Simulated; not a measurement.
Input

```
crystal:
  lattice:
    - [3.812, 0.0, 0.0]
    - [-1.906, 3.3012888392, 0.0]
    - [0.0, 0.0, 18.68999]
  atoms:
    - { symbol: Zn, position: [0.3333333333, 0.6666666667, 0.83333] }
    - { symbol: Zn, position: [0.6666666667, 0.3333333333, 0.33333] }
    - { symbol: Zn, position: [0.6666666667, 0.3333333333, 0.66667] }
    - { symbol: Zn, position: [0.3333333333, 0.6666666667, 0.16667] }
    - { symbol: Zn, position: [0.0, 0.0, 0.5] }
    - { symbol: Zn, position: [0.0, 0.0, 0.0] }
    - { symbol: S, position: [0.3333333333, 0.6666666667, 0.95833] }
    - { symbol: S, position: [0.6666666667, 0.3333333333, 0.45833] }
    - { symbol: S, position: [0.6666666667, 0.3333333333, 0.79167] }
    - { symbol: S, position: [0.3333333333, 0.6666666667, 0.29167] }
    - { symbol: S, position: [0.0, 0.0, 0.625] }
    - { symbol: S, position: [0.0, 0.0, 0.125] }
hamiltonian:
  xc: r2scan
  pseudopotentials: { kind: paw }
kpoints:
  mp_grid: { grid: [8, 8, 2] }
  band_path:
    path:
      - [[0.0, 0.0, 0.0], [0.5, 0.0, 0.0], [0.3333333333, 0.3333333333, 0.0], [0.0, 0.0, 0.0], [0.0, 0.0, 0.5], [0.5, 0.0, 0.5], [0.3333333333, 0.3333333333, 0.5], [0.0, 0.0, 0.5]]
      - [[0.5, 0.0, 0.5], [0.5, 0.0, 0.0]]
      - [[0.3333333333, 0.3333333333, 0.0], [0.3333333333, 0.3333333333, 0.5]]
    npoints: 10
scf:
  occupations: { method: fermi_dirac, width: 0.05 }
  n_extra_bands: 30
output:
  forces: true
  stress: true
  eigenvalues: true
  fatbands: true
  write_density: true
  write_potential: true
  elf: true
  volumetric_format: npy
```

Command:

```sh
dft run input.yaml --threads 4 --pin off --max-ram 11264MiB --backend cpu --events-out ev --progress --plain --runs-dir out
```

Below, planes, directions and counts refer to the conventional cell (a = 3.81 Å, b = 3.81 Å, c = 18.69 Å, α = 90.00°, β = 90.00°, γ = 120.00°).

Space group P6₃mc.

All numbers below come from an electronic-structure code, Kohn-Sham DFT of a periodic cell, r2SCAN, built-in PAW.

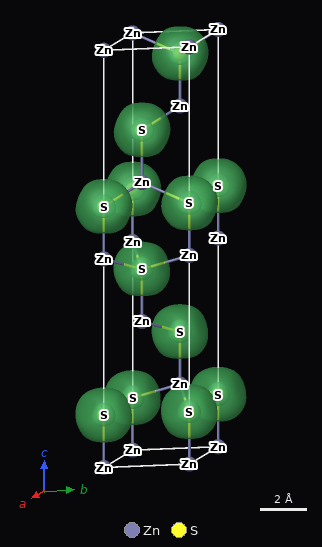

ZnS. Isosurface of the ELF at 0.65 (green), seen slightly off an axis. Core shells and regions of very low density are left out. Sticks mark near contacts.

> Describe the localisation domains.

The surface consists of six regions wrapped around S (the valence shell of each), counted in one cell of 12 atoms. Regions shared between cells count once.

Values along some short contacts:
Zn–S (2.33 Å): the ELF peaks at about 0.90 in the valence shell of S, 0.8 Å from its nucleus, and is about 0.60 at the midpoint.

Time and hardware: the r2SCAN band structure behind this (12 atoms in its input) took 1.9 min (wall time) on 4 threads of Intel Xeon at 2.7 GHz, with a peak memory of 2.1 GiB. The host was shared, so the time is rough. The program was a development build.
